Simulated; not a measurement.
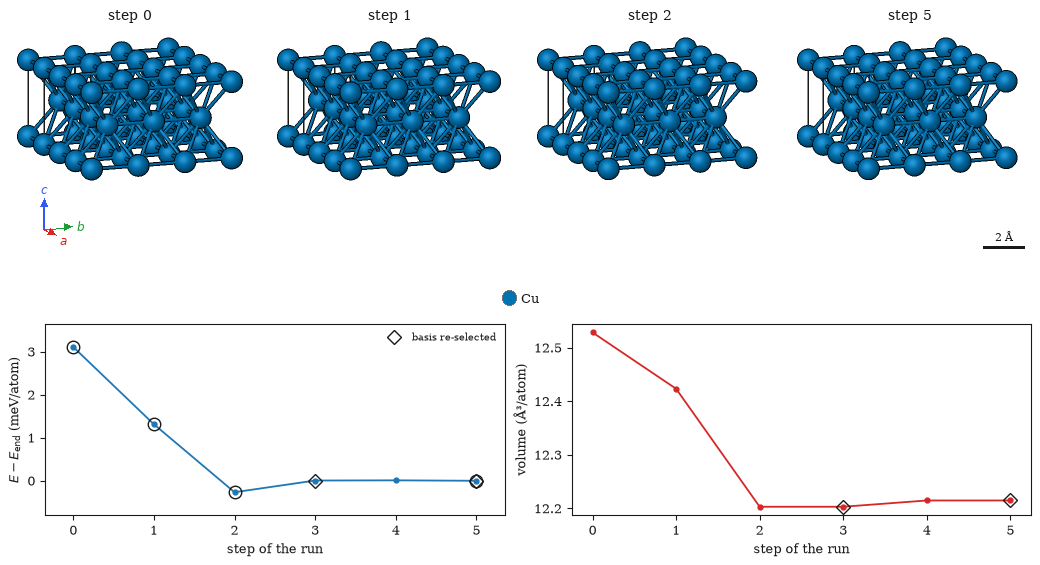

Frames of a relaxation of crystalline Cu (set up in I4/mmm), marked on the history of the run. Style: ball-and-stick. Shown: the reduced cell, repeated 4 × 3 × 1 with one cell outlined, slightly off an axis. Lengths and directions refer to the drawn axes.

Case: film's bulk on the substrate's plane, third vector and atoms relaxed.

All numbers below come from an electronic-structure code, DFT PBE, scalar-relativistic, plane waves, PAW. (plane-wave cutoff 420 eV; k-point mesh 9 × 9 × 20; occupations gaussian; smearing width 0.1 eV; no spin polarisation; cell relaxed at fixed a, b, gamma; force threshold 0.01 eV/Å; at most 50 steps)

### Describe the path.

No atom moves by more than 0.005 Å relative to the cell. The drawn cell changes as follows: a 2.562 → 2.535 Å (−1.1 %), b 2.562 → 2.534 Å (−1.1 %), c unchanged at 3.848 Å, γ 97.3° → 98.8°; the volume changes by −2.5 %. Among the contacts that change: Cu–Cu 2.562 → 2.535 Å. The space group stays I4/mmm (No. 139). The energy falls by 3.1 meV per atom in 3 accepted moves (5 points after the start). All forces vanish by symmetry, so only the cell relaxes. The pressure goes from −5.58 to −2.46 GPa. The SCF was repeated twice at an unchanged geometry on a basis and grid sized afresh for the cell, which shifted the energy by 0.3 meV per atom at most. The run took 28 s on 4 threads of Arm Neoverse V1, on a shared host, peak memory 0.52 GiB. Energy changes below include the shifts from bases selected anew. From step 0 to 1: volume −0.8 %, energy −1.8 meV per atom. From step 1 to 2: volume −1.8 %, energy −1.6 meV per atom. From step 2 to 5: energy +0.3 meV per atom.
